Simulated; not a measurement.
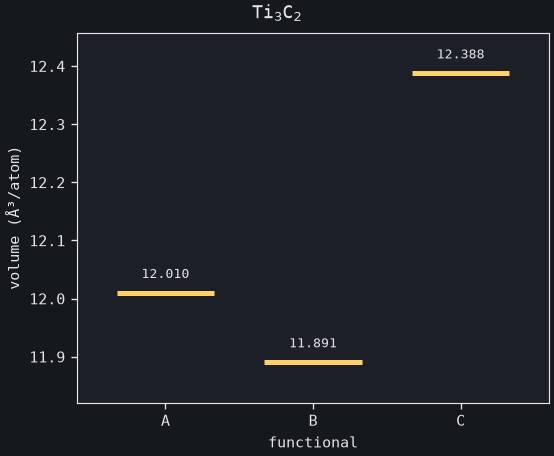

The figure shows the volume by functional for Ti₃C₂, space group P6_3/mmc (No. 194). The labels are replaced by letters. In alphabetical order the cases are: PBE; PBE+D3(BJ); PBEsol.

Cell as given: a = 3.067 Å, b = 3.067 Å, c = 15.117 Å, α = 90.00°, β = 90.00°, γ = 120.00°; 10 atoms.

Calculation: volume and cell lengths of one structure relaxed by several density functionals; plane waves with PAW datasets, Γ-centred k mesh. All runs: no spin polarisation.

- occupations: Gaussian
- smearing width: 0.1 eV

The space group named is that of the starting cell.

### Which letter stands for which functional?

A: PBEsol (12.0 Å³/atom); B: PBE+D3(BJ) (11.9 Å³/atom); C: PBE (12.4 Å³/atom).

Run times: 3 of the runs behind this (inputs of 10 atoms) took 64 s to 1.7 min of wall time each, on 2 threads of Arm Neoverse V2. The hosts were shared, and the program was a development build.
